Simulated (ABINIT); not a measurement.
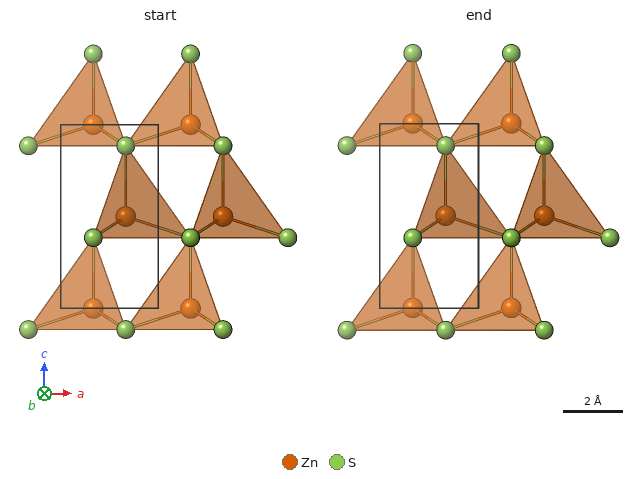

The structure of a crystal of ZnS (set up in P6_3mc) before (left) and after (right) a relaxation, at one scale.

The picture is a polyhedral view of the cell of the calculation, repeated 2 × 1 × 1 with one cell outlined, seen along the b axis.

The run lets cell and atoms move.

These are results of Kohn-Sham DFT of a periodic cell, PBE, PseudoDojo NC SR PBE v0.4.1 standard (ABINIT), not measurements.

Input file:
```
# Pseudopotentials
pp_dirpath "./"
pseudos "Zn.upf, S.upf"

# Structure
acell 3*1.0 Angstrom
rprim
     3.8110000000     0.0000000000     0.0000000000
    -1.9055000000     3.3004228138     0.0000000000
     0.0000000000     0.0000000000     6.2340000000
ntypat 2
znucl 30 16
natom 4
typat 1 1 2 2
chkprim 0
chksymtnons 0
tolsym 1.0e-6
xred
            2/3            1/3            1/2
            1/3            2/3            0.0
            2/3            1/3   0.8850000000
            1/3            2/3   0.3850000000

# Plane-wave basis
ecut 42.0
ecutsm 0.5

# k points
kptopt 1
ngkpt 6 6 4
nshiftk 1
shiftk 0.0 0.0 0.0

# Exchange and correlation
ixc 11

# Bands and occupations
nband 32
occopt 3
tsmear 0.05 eV

# SCF cycle
nstep 80
tolvrs 1.0e-12

# Output
iomode 3
prteig 0
prtebands 0
prtwf 0
prtden 0

# Relaxation
ionmov 2
optcell 2
ntime 50
tolmxf 2.0e-5
dilatmx 1.08
```

Launched with:
```bash
abinit run.abi > log 2>&1
```

What changed between the two?

Answer. The run was cut off at its time limit before it had confirmed the relaxation, so the last structure need not be the relaxed one. Over 2 geometry steps the energy falls by 8.1 meV per atom. Largest force component: 0.32 eV/Å at the start, 0.1 eV/Å at the end. Pressure: 2.32 GPa at the start and −0.12 GPa at the end. The largest moves relative to the cell, 0.016 Å, are those of Zn and S atoms. By element the largest moves are S 0.016 Å, Zn 0.016 Å. The volume changes by +3.2 %, with a = b 3.811 → 3.863 Å (+1.4 %), c 6.234 → 6.261 Å (+0.4 %). Near-neighbour distances that change, for instance: S–Zn 2.314 → 2.354 Å, S–Zn 2.400 → 2.378 Å. The space group stays P6_3mc (No. 186).

The PBE cell relaxation behind this (4 atoms in its input) was stopped at its time limit after 25 min of wall time on one thread of Intel Xeon at 2.7 GHz. The host was shared with other jobs, which can slow a run.
